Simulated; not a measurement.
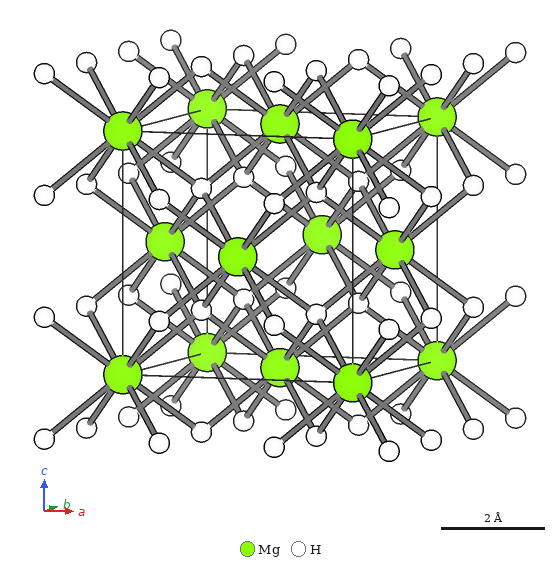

This is a symmetric starting cell of MgH2. The picture is a ball-and-stick view of the conventional cell (4 times the calculation's cell), seen from a free direction. Lengths and directions refer to the drawn axes.

Level of theory: DFT PBEsol, scalar-relativistic, plane waves, PAW. Set-up: plane-wave cutoff 420 eV; k-point mesh 16 × 16 × 16; occupations gaussian; smearing width 0.1 eV; no spin polarisation.

Change: All lengths are scaled by −3.6 % (volume −10.4 %), the atoms keeping their fractional coordinates. No relaxation follows. The starting cell wasn't computed here and needn't be at equilibrium, so pressure and forces aren't due to the change alone.

Input file:
```yaml
crystal:
  lattice:
    - [0.0, 2.2954678021, 2.2954678021]
    - [2.2954678021, 0.0, 2.2954678021]
    - [2.2954678021, 2.2954678021, 0.0]
  atoms:
    - { symbol: Mg, position: [0.0, 0.0, 0.0] }
    - { symbol: H, position: [0.75, 0.75, 0.75] }
    - { symbol: H, position: [0.25, 0.25, 0.25] }
basis:
  ecutwfc: 420
kpoints:
  mp_grid: { grid: [16, 16, 16] }
hamiltonian:
  xc: pbesol
scf:
  occupations: { method: gaussian, width: 0.1 }
output:
  forces: true
  stress: true
  eigenvalues: true
```

Command:
```bash
dft run input.yaml --threads 1 --pin off --max-ram 1331MiB --backend cpu --events-out ev --progress --plain --runs-dir out
```

**What is the effect?**

The pressure is 6.1 GPa (not all of it need come from the change, since the unchanged cell can be under pressure at this level too). All forces vanish by symmetry. Near-neighbour distances before and after: H–Mg 2.062 → 1.988 Å. The space group stays Fm-3m (No. 225).

Drawn alike, the variant:

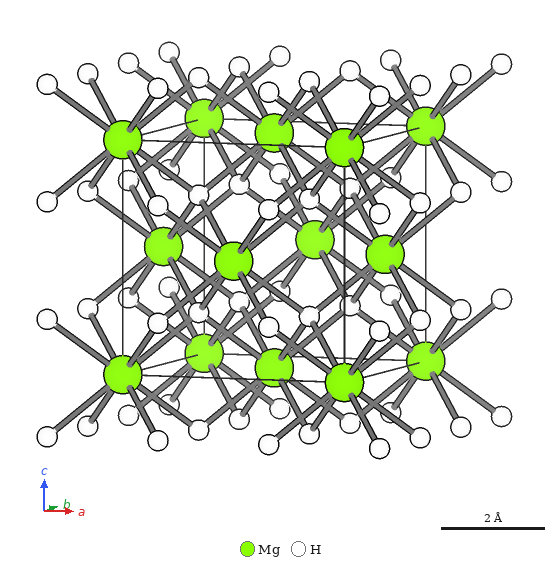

Timing: the PBEsol single point behind this (3 atoms in its input) took 5.5 s of wall time on one thread (processor not recorded). The program was a development build.
